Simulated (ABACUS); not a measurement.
## TaN: 7 runs along one coordinate

System: TaN (2 atoms in the cell).
Method: Kohn-Sham DFT of a periodic cell, PBE, PseudoDojo NC SR 0.4.1 PBE standard, no spin polarisation (ABACUS 3.10.1).

The 7 runs differ only in the geometry, by an even scaling of the cell at fixed fractional positions. The structure derives from an entry of the Crystallography Open Database.

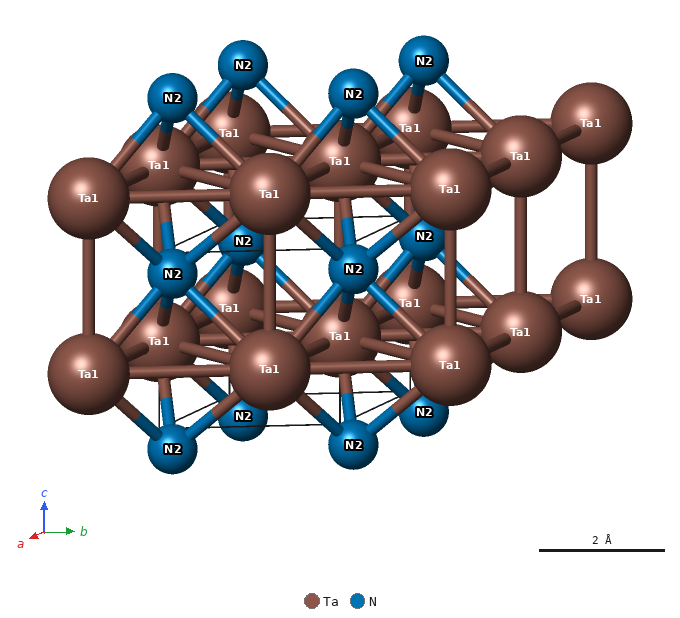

Figure 1. The structure of run 4 (ball-and-stick view of the cell of the calculation, repeated 2 × 2 × 2, seen slightly off an axis; atoms are numbered from 1 in the order of the input).

## Input of run 4
```
INPUT_PARAMETERS
suffix              TaN
calculation         scf
basis_type          lcao
pseudo_dir          ./
orbital_dir         ./
symmetry            1
dft_functional      pbe
ecutwfc             100
pseudo_rcut         10
nspin               1
nbands              13
ks_solver           genelpa
smearing_method     fd
smearing_sigma      0.00367493
scf_thr             1e-07
scf_nmax            100
mixing_type         broyden
mixing_beta         0.7
cal_force           1
cal_stress          1
out_mul             1
```

## File STRU of run 4
```
ATOMIC_SPECIES
Ta 180.9479 Ta.upf
N 14.0070 N.upf

NUMERICAL_ORBITAL
Ta_confined-atom_7au_4s3p3d1f.orb
N_confined-atom_6au_3s3p2d1f.orb

LATTICE_CONSTANT
1.8897261246

LATTICE_VECTORS
2.9380000000 0.0000000000 0.0000000000
-1.4690000000 2.5443826363 0.0000000000
0.0000000000 0.0000000000 2.8830000000

ATOMIC_POSITIONS
Direct

Ta
0.0
1
0.0000000000 0.0000000000 0.5000000000 1 1 1

N
0.0
1
0.6666666667 0.3333333333 0.0000000000 1 1 1
```

## File KPT of run 4
```
K_POINTS
0
Gamma
10 10 9 0 0 0
```

Command:
```bash
OMP_NUM_THREADS=1 mpirun -np 4 abacus > log
```

Run 2 differs from it as follows:
```diff
-2.9380000000 0.0000000000 0.0000000000
--1.4690000000 2.5443826363 0.0000000000
-0.0000000000 0.0000000000 2.8830000000
+2.8982924298 0.0000000000 0.0000000000
+-1.4491462149 2.5099948717 0.0000000000
+0.0000000000 0.0000000000 2.8440357641
```

## Results, with one run withheld

| run | volume per atom (Å³) | free energy per atom, from the lowest run given (meV) | pressure (GPa) |
| --- | --- | --- | --- |
| 1 | 10.129 | 71.90 | 30.49 |
| 2 | 10.345 | ? | ? |
| 3 | 10.560 | 14.49 | 12.81 |
| 4 | 10.776 | 2.41 | 5.26 |
| 5 | 10.991 | 0.00 | −1.55 |
| 6 | 11.207 | 6.27 | −7.66 |
| 7 | 11.422 | 20.36 | −13.19 |

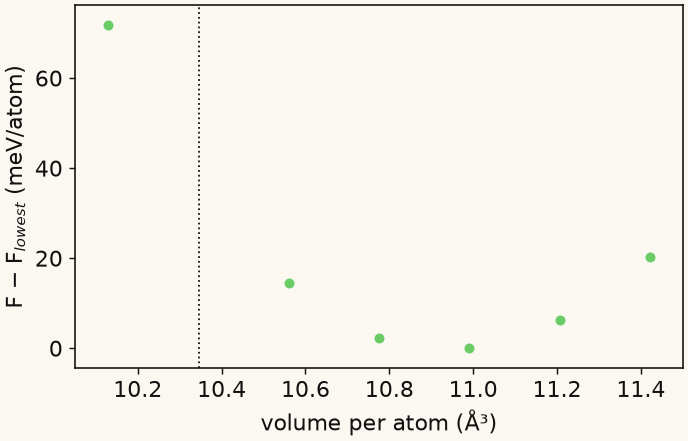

Figure 2. Free energy per atom of the runs given; the dotted line marks run 2.

Fit the runs given and predict run 2.

A cubic polynomial in V^(−2/3) (the Birch–Murnaghan form), fitted to the 6 runs given, misses them by at most 0.01 meV per atom. With x = V^(−2/3) − 0.20425 Å⁻², it reads F = 0.86925 + 1676.2 x + 6.2807e+05 x² + 3.8e+05 x³ (meV per atom). At run 2 it gives 37.19 meV per atom, and the run itself gives 37.26. The slope of the fit gives a pressure −dF/dV of 21.17 GPa there, and the run prints 21.18 GPa. The fit has its minimum at 10.940 Å³ per atom, where V d²F/dV² gives 336 GPa. Cell shape and fractional positions are held, so this is the stiffness under even scaling; the relaxed bulk modulus wasn't computed.

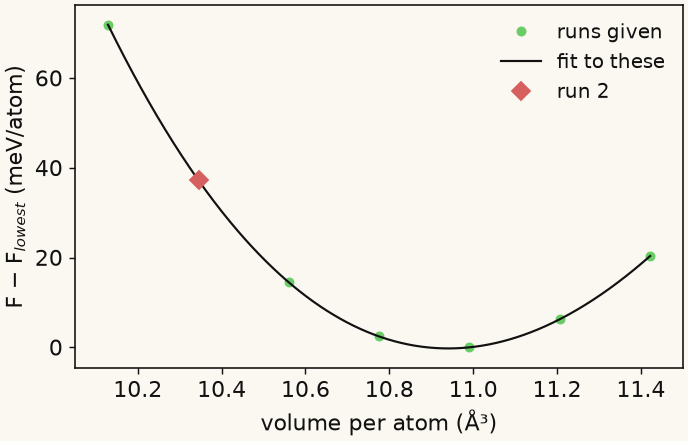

Figure 3. The fit and the withheld run.

## Some lines of the output (run 2)
```
[...]
 E_Fermi        1.5254718290         20.7551090126
 E_Fermi        1.5531175877         21.1312488571
 E_Fermi        1.5470771830         21.0490649347
 E_Fermi        1.5501336669         21.0906505308
 E_Fermi        1.5505827469         21.0967605784
 E_Fermi        1.5506385930         21.0975204036
 E_Fermi        1.5506336422         21.0974530450
 E_Fermi        1.5506346838         21.0974672158
 E_KS(sigma->0) -151.1145923118      -2056.0195063872
 E_Fermi        1.5506345785         21.0974657839
 final etot is -2056.0196436 eV
 EFERMI = 21.097465784 eV
 TOTAL-PRESSURE: 211.829838 KBAR
 !FINAL_ETOT_IS -2056.0196435802918131 eV
```

Notes: Points of doubt noted for this run: home made orbitals. Spin–orbit coupling is left out, which matters for Ta.

Wall time of the runs with 2 atoms in the input: PBE single point, 14 s; PBE equation of state (6 runs), 14 to 16 s each. They ran on 4 MPI ranks of Intel Xeon at 2.8 GHz (Skylake/Cascade Lake). The times give a sense of scale, and aren't a controlled comparison. The hosts were shared with other jobs, which can slow a run.
